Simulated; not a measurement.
# TiS2: band gap under strain

How does strain move the band edges of the published phase of TiS2, and do the functionals agree on it? States: -5.5 % equal strain in all directions; -3.4 % biaxial strain in x and y, z held.

Code: an electronic-structure code. PAW datasets, plane waves. Spin-unpolarised throughout; all numbers are computed.

## Step 1: The cell

The unstrained cell was relaxed with r2SCAN+rVV10; in each strained cell the atoms were relaxed again with r2SCAN+rVV10. Names of k-points are those of the unstrained zone, where strain can split equivalent points. First state: -5.5 % equal strain in all directions.

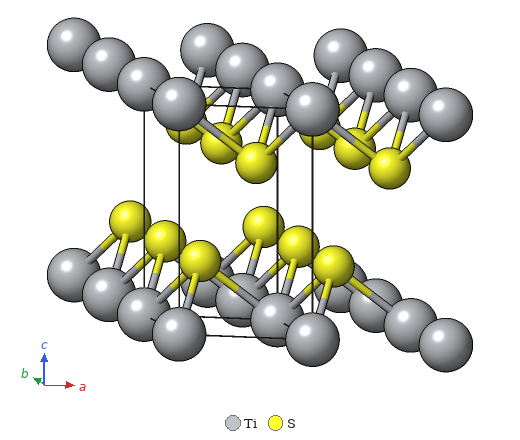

View slightly off an axis; titanium light grey, sulfur yellow. 2×3×1 cells are drawn.

The structure in full:

Space group P-3m1 (No. 164). a = 3.223 Å, b = 3.223 Å, c = 5.424 Å, α = 90.00°, β = 90.00°, γ = 120.00°
```tsv
atom	site	symmetry	x	y	z
Ti	1a	-3m.	0.0000	0.0000	0.0000
S	2d	3m.	0.3333	0.6667	0.2690
```

From earlier runs on the unstrained cell: PBE -0.08 eV, r2SCAN 0.14 eV, HSE06 0.61 eV; a = 3.411 Å, c = 5.741 Å.

## Step 2: -5.5 % equal strain in all directions: PBE

Contents of input.yaml:

```yaml
crystal:
  lattice:
    - [3.2226295366, 0.0, 0.0]
    - [-1.6113147683, 2.7908790457, 0.0]
    - [0.0, 0.0, 5.4238229476]
  atoms:
    - { symbol: Ti, position: [0.0, 0.0, 0.0] }
    - { symbol: S, position: [0.3333333333, 0.6666666667, 0.2690455129] }
    - { symbol: S, position: [0.6666666667, 0.3333333333, 0.7309544871] }
kpoints:
  mp_grid: { grid: [12, 12, 4] }
  band_path:
    path:
      - [0.0, 0.0, 0.0]
      - [0.5, 0.0, 0.0]
      - [0.3333333333, 0.3333333333, 0.0]
      - [0.0, 0.0, 0.5]
      - [0.5, 0.0, 0.5]
      - [0.3333333333, 0.3333333333, 0.5]
      - [0.0, 0.5, 0.5]
    npoints: 1
hamiltonian:
  xc: pbe
scf:
  occupations: { method: fermi_dirac, width: 0.02 }
  n_extra_bands: 4
output:
  forces: true
  stress: true
  eigenvalues: true
```

On the command line:

```
$ dft run input.yaml --threads 4 --pin off --max-ram 4608MiB --backend cpu --events-out ev --progress --plain --runs-dir out
```

What it wrote:

```text
Warning: RAYON_NUM_THREADS=4 ignored (pool sized by the plan → 4); use --threads N
scf.n_extra_bands = 4 over 12 filled bands (N_el = 24.0): the run solves 16 bands
Engine: dft, aarch64-unknown-linux-gnu
Pseudopotentials: kind: paw
Pseudopotential: Ti, paw, valence charge 12, recommended cutoff 420 eV (normal), Ti.paw
Pseudopotential: S, paw, valence charge 6, recommended cutoff 420 eV (normal), S.paw
Functional definition: PBE
  parameter kappa = 0.804
  parameter beta = 0.06672455060314922
  exchange = pbe_x(kappa = kappa, mu = beta*pi^2/3)
  correlation = pbe_c(beta = beta)
Crystal: 3 atoms, lattice volume = 48.782 Å³
Basis set: ecut = 420 eV, 967 PW (Γ), exchange–correlation on 48×48×80 points (8 copies of the dense FFT grid, shifted against one another)
Bands: 16, of which v1, the nominal top of the filled ones, is band 12 counted from 1 (11 counted from 0)
Symmetry: 12 space group operations
Space group: P-3m1 (ITA 164), of the structure as read, at distance tolerance 3.7e-5 Å
k-points: 69 of 576
Non-local potential: Ti, projectors of the file, l = 0: 3, l = 1: 2, l = 2: 3, l = 3: 1
Non-local potential: S, projectors of the file, l = 0: 2, l = 1: 2, l = 2: 2
PAW form: soft (Blöchl's): semilocal exchange-correlation on the pseudo side does not see the compensation charge
PAW one-centre angular grid: Ti, 590 points (default); XC on 64 Gauss nodes
PAW one-centre angular grid: S, 110 points (default); XC on 64 Gauss nodes
Initial density: superposition of atomic densities (neutral atoms: chi_scale 0, normalization atom), corrected by the library's trained network
Initial wavefunctions: pseudopotential atomic-orbital guess
Functional: x = pbe(κ = 0.804, μ = 0.2195149727645171), c = pbe(β = 0.06672455060314922)
SCF iter   1: F=—  HF=-4307.359123 eV  |F-HF|=—  |Δ(HF+E_count)|=         —  Δρ=3.12e-3  dr2=9.09e-3  ethr=1.77e-3  ⟨swp⟩=5.9  Hψ=6132  notcnv=0
preconditioner: auto → none  [insulator: Δε(μ)=0.047 eV  Ē_g=7.663 eV  σ=0.020 eV  W_gap=0.52  n_scr=10 (ndim 8)  ℏωp=21.3 eV  f_vac=0.000  D(μ)=0.84/eV (n_scr^D=2)  ε∞_Penn≈8.7]
SCF iter   2: F=—  HF=-4307.357244 eV  |F-HF|=—  |Δ(HF+E_count)|=   1.88e-3  Δρ=1.28e-3  dr2=6.07e-4  ethr=3.79e-5  ⟨swp⟩=2.0  Hψ=1929  notcnv=0
SCF iter   3: F=—  HF=-4307.357367 eV  |F-HF|=—  |Δ(HF+E_count)|=   1.23e-4  Δρ=3.94e-4  dr2=2.06e-4  ethr=2.53e-6  ⟨swp⟩=2.0  Hψ=1665  notcnv=0
SCF iter   4: F=—  HF=-4307.357399 eV  |F-HF|=—  |Δ(HF+E_count)|=   3.23e-5  Δρ=1.18e-4  dr2=1.87e-6  ethr=8.58e-7  ⟨swp⟩=2.0  Hψ=1507  notcnv=0
SCF iter   5: F=—  HF=-4307.357396 eV  |F-HF|=—  |Δ(HF+E_count)|=   3.09e-6  Δρ=1.41e-5  dr2=2.70e-7  ethr=7.80e-9  ⟨swp⟩=2.0  Hψ=1655  notcnv=0
SCF iter   6: F=-4307.357396 eV  HF=-4307.357396 eV  |F-HF|=6.47e-9  |Δ(HF+E_count)|=   6.77e-9  Δρ=2.87e-6  dr2=8.99e-9  ethr=4.17e-10  ⟨swp⟩=4.0  Hψ=3425  notcnv=0
SCF 1 converged in 6 iterations: F = -4307.357396 eV  dr2 = 8.99e-9
NSCF: frozen V_eff on 7 k-points
SCF converged after 6 iterations
Free energy (F): -4307.357396 eV
Harris-Foulkes:  -4307.357396 eV  (|F-HF|=6.47e-9)
Internal energy: -4307.356370 eV  (E = F + TS)
E sigma→0 (E₀):  -4307.356883 eV
Entropy (-TS):   -0.001026 eV (-0.342 meV/atom)
Fermi energy:    10.142253 eV
--- Per-component energies (eV) ---
  E_band       = -159.629222
  E_kinetic    = 492.070656
  E_local      = -1373.532922  (includes V_loc(G=0)·N_el)
  E_nonlocal   = 63.462996
  E_hartree    = 569.583999
  E_xc         = -294.825295
  E_vxc        = -301.088705  (∫ρ·V_xc dr)
  E_paw        = -2247.609362  (= ΣΔE_a)
  E_vpaw       = -179.705745  (= ΣTr[D̂ρ^β])
  E_aug_tail   = 0.000126  (compensation charges beyond the density's cutoff)
  E_ewald      = -1516.506569
  E_smearing   = -0.001026  (= −TS)
  E_closure    = -0.000000  (closes the sum)
  Σ components = -4307.357396   (vs F -4307.357396, Δ=0.00e0)
--- Forces (eV/Å), atoms counted from 1 ---
  atom   1  Ti    -0.00000000     0.00000000     0.00000000
  atom   2  S      0.00000000     0.00000000     0.23883184
  atom   3  S     -0.00000000    -0.00000000    -0.23883184
  max |Σ_I F_I| component: 2.78e-17 eV/Å
--- Stress (GPa, compression-positive) ---
       14.351433       0.000000       0.000000
        0.000000      14.351433      -0.000000
        0.000000      -0.000000       9.170719
  P = ⅓ Tr σ = 12.6245 GPa (126.245 kbar)
--- Band table (eV; the first three rows and the last of 69) ---
  k-point 0: bands = ["-47.0154", "-23.3032", "-23.2067", "-23.2067", "-4.4450", "-2.2471", "3.8437", "7.5511", "7.5511", "10.4231", "10.6595", "10.6595", "10.8797", "10.9094", "10.9094", "13.8278"]
  k-point 1: bands = ["-47.0154", "-23.3035", "-23.2067", "-23.2067", "-4.2100", "-2.6962", "4.6413", "7.5934", "7.5934", "8.7547", "10.4697", "10.4697", "10.8932", "10.8932", "11.6968", "14.1271"]
  k-point 2: bands = ["-47.0154", "-23.3037", "-23.2067", "-23.2067", "-3.6606", "-3.4329", "6.1974", "6.8786", "7.6386", "7.6386", "10.2998", "10.2998", "10.8719", "10.8719", "11.9547", "14.4271"]
  k-point 68: bands = ["-46.9857", "-23.3713", "-23.3713", "-23.2453", "-1.9064", "-1.9064", "5.1600", "5.1600", "6.1128", "6.4107", "7.7606", "7.7606", "11.7803", "11.7803", "11.9450", "14.5792"]
```

Wall time 1.2 s (4 threads of Arm Neoverse V1, shared host); peak memory 0.36 GiB.

With PBE the last filled band overlaps the next by 0.86 eV, so there is no gap.

Levels at the named points, in eV from the top of band v (v: the last filled band by count, c: the next):

| point | v−1 | v | c | c+1 |
| --- | --- | --- | --- | --- |
| Γ | 0.00 | 0.00 | 0.22 | 0.25 |
| M | -3.10 | -2.06 | -0.39 | 1.62 |
| K | -3.44 | -3.02 | 1.27 | 1.80 |
| A | -0.36 | -0.36 | 0.21 | 0.21 |
| L | -1.62 | -1.38 | -0.86 | 1.61 |
| H | -2.90 | -2.90 | 1.12 | 1.12 |

## Step 3: -5.5 % equal strain in all directions: r2SCAN

Edit input.yaml of step 2 so:

```diff
@@ -22,3 +22,3 @@
 hamiltonian:
-  xc: pbe
+  xc: r2scan
 scf:
```

On the command line:

```
$ dft run input.yaml --threads 4 --pin off --max-ram 4608MiB --backend cpu --events-out ev --progress --plain --runs-dir out
```

What it wrote, cut to the lines that bear on the results:

```text
Warning: RAYON_NUM_THREADS=4 ignored (pool sized by the plan → 4); use --threads N
scf.n_extra_bands = 4 over 12 filled bands (N_el = 24.0): the run solves 16 bands
[...]
[... 1 set-up line as earlier in the session ...]
Pseudopotential: Ti, paw, valence charge 12, recommended cutoff 500 eV (meta_gga), Ti.paw
Pseudopotential: S, paw, valence charge 6, recommended cutoff 500 eV (meta_gga), S.paw
Functional definition: r2SCAN
[...]
Crystal: 3 atoms, lattice volume = 48.782 Å³
Basis set: ecut = 500 eV, 1237 PW (Γ), exchange–correlation on 96×96×160 points (64 copies of the dense FFT grid, shifted against one another)
Bands: 16, of which v1, the nominal top of the filled ones, is band 12 counted from 1 (11 counted from 0)
[... 2 set-up lines as earlier in the session ...]
k-points: 69 of 576
[...]
SCF iter   8: F=-4320.138401 eV  HF=-4320.138401 eV  |F-HF|=2.59e-8  |Δ(HF+E_count)|=   4.42e-8  Δρ=6.93e-6  dr2=4.45e-8  dr2_τ=1.10e-9  ethr=4.17e-10  ⟨swp⟩=5.4  Hψ=4533  notcnv=0
[...]
NSCF: frozen V_eff on 7 k-points
SCF converged after 8 iterations
Free energy (F): -4320.138401 eV
[...]
E sigma→0 (E₀):  -4320.138078 eV
Entropy (-TS):   -0.000644 eV (-0.215 meV/atom)
Fermi energy:    10.118577 eV
[...]
--- Forces (eV/Å), atoms counted from 1 ---
  atom   1  Ti    -0.00000000     0.00000000     0.00000000
  atom   2  S      0.00000000     0.00000000    -0.04343302
  atom   3  S      0.00000000    -0.00000000     0.04343302
[...]
--- Stress (GPa, compression-positive) ---
       15.646646      -0.000000       0.000000
        0.000000      15.646646      -0.000000
        0.000000      -0.000000       7.859155
  P = ⅓ Tr σ = 13.0508 GPa (130.508 kbar)
--- Band table (eV; the first three rows and the last of 69) ---
  k-point 0: bands = ["-49.6017", "-24.8212", "-24.7230", "-24.7230", "-5.2236", "-2.9487", "3.5169", "7.2657", "7.2657", "10.2860", "10.5265", "10.5265", "10.9361", "10.9361", "10.9665", "13.8974"]
[...]
```

Run time: 3.4 s. Hardware: 4 threads of Arm Neoverse V1, shared host; peak memory 0.46 GiB.

r2SCAN: no gap; the band counted as the lowest empty one dips 0.67 eV below the top of the last filled one.

Stress along x, y, z: 15.65, 15.65, 7.86 GPa (compression positive).

## Step 4: -5.5 % equal strain in all directions: HSE06

Edit input.yaml of step 3 so:

```diff
@@ -10,3 +10,3 @@
 kpoints:
-  mp_grid: { grid: [12, 12, 4] }
+  mp_grid: { grid: [6, 6, 4] }
   band_path:
@@ -22,3 +22,3 @@
 hamiltonian:
-  xc: r2scan
+  xc: hse06
 scf:
```

On the command line:

```
$ dft run input.yaml --threads 4 --pin off --max-ram 4608MiB --backend cpu --events-out ev --progress --plain --runs-dir out
```

What it wrote, cut to the lines that bear on the results:

```text
Warning: output.stress: scf.convergence.dr2_threshold = 1e-7 eV (the SCF's general default) is looser than the 3e-10 eV advised for a printed stress (1e-10 eV for each atom of the cell: 3). What an SCF threshold leaves in a stress goes as its square root, and in the free energy as the [...]
Warning: output.stress: scf.exx.energy_threshold = 1e-6 eV is looser than the 3e-8 eV advised for a stress under a hybrid functional (1e-8 eV for each atom of the cell: 3). Every SCF of the exchange loop can meet its threshold on dr2 while the loop round them stops early: no threshold on [...]
Warning: RAYON_NUM_THREADS=4 ignored (pool sized by the plan → 4); use --threads N
scf.n_extra_bands = 4 over 12 filled bands (N_el = 24.0): the run solves 16 bands
[...]
[... 3 set-up lines as earlier in the session ...]
Functional definition: HSE06
[...]
Crystal: 3 atoms, lattice volume = 48.782 Å³
Basis set: ecut = 420 eV, 967 PW (Γ), exchange–correlation on 48×48×80 points (8 copies of the dense FFT grid, shifted against one another)
[...]
hybrid outer 2: dexx = +1.825e-6 eV, tail = 1.93e-8 eV, Δε = 3.82e-3 eV (about 7.09e-5 eV left of the loop's levels), ΔF = 8.68e-3 eV/Å (tail 9.33e-4)
NSCF: frozen V_eff on 7 k-points
hybrid SCF converged: 2 outer / 15 inner (+8 warm-up), last move |dexx| = 1.82e-6 eV, tail = 1.93e-8 eV
Stability not checked: this state was not tested for a lower state beside it, because the functional holds exact exchange (a hybrid, or Hartree-Fock), whose exchange loop this test does not read (fock_operator; see scf.lower_state_search)
Free energy (F): -4308.026283 eV
Frozen-core exchange: fock
[...]
E sigma→0 (E₀):  -4308.025942 eV
Entropy (-TS):   -0.000681 eV (-0.227 meV/atom)
Fermi energy:    10.227940 eV
[...]
--- Forces (eV/Å), atoms counted from 1 ---
  atom   1  Ti    -0.00000000     0.00000000     0.00000000
  atom   2  S     -0.00000000     0.00000000    -0.21715773
  atom   3  S     -0.00000000    -0.00000000     0.21715773
[...]
--- Stress (GPa, compression-positive) ---
       14.104131       0.000000       0.000000
        0.000000      14.104131      -0.000000
        0.000000      -0.000000       6.477251
  P = ⅓ Tr σ = 11.5618 GPa (115.618 kbar)
--- Band table (eV; the first three rows and the last of 24) ---
  k-point 0: bands = ["-52.2587", "-26.9169", "-26.7904", "-26.7904", "-6.4129", "-3.9716", "2.7012", "6.7573", "6.7573", "10.1104", "10.4244", "10.4244", "11.2473", "11.2473", "11.3070", "14.3073"]
[...]
```

Run time: 32 s. Hardware: 4 threads of Arm Neoverse V1, shared host; peak memory 1.2 GiB.

With HSE06 the last filled band overlaps the next by 0.42 eV, so there is no gap.

(Continued in part 2 of 2.)
